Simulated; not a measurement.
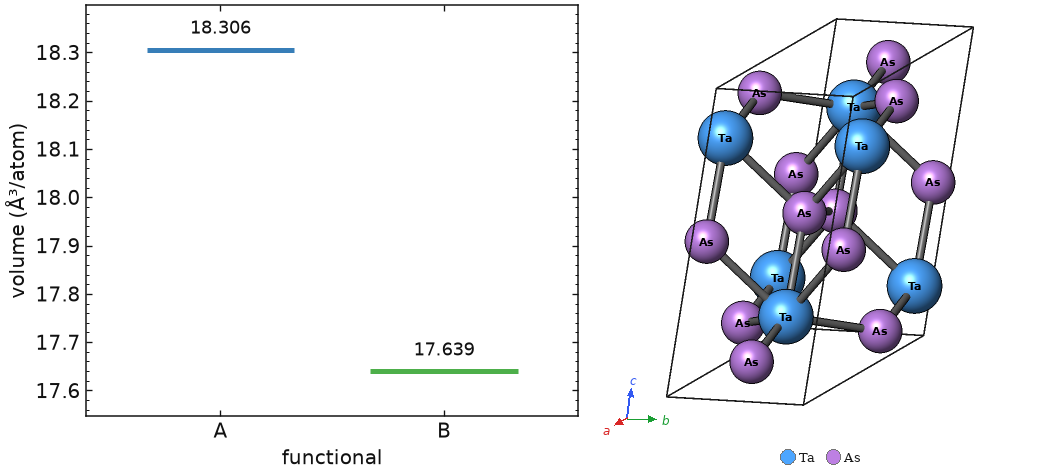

The picture above shows the volume by functional for TaAs₂, space group C2/m (No. 12). The labels are replaced by letters. In alphabetical order the cases are: PBE; PBEsol. The conventional cell is drawn beside the plot.

Cell as given: a = 4.986 Å, b = 4.986 Å, c = 7.801 Å, α = 117.81°, β = 117.81°, γ = 40.11°; 6 atoms.

How it was computed, with an electronic-structure code: volume and cell lengths of one structure relaxed by several density functionals; plane waves with PAW datasets, Γ-centred k mesh. All runs: no spin polarisation.

occupations Gaussian; smearing width 0.1 eV.

The space group named is that of the starting cell.

### Which letter stands for which functional?

A: PBE (18.3 Å³/atom); B: PBEsol (17.6 Å³/atom).

Of two of the runs behind this (inputs of 6 atoms), the shorter took 2 min of wall time and the longer 11 min, on one thread of AMD EPYC 9R45 (Zen 5) or Intel Xeon at 2.7 GHz. The hosts were shared with other jobs. The program was a development build.
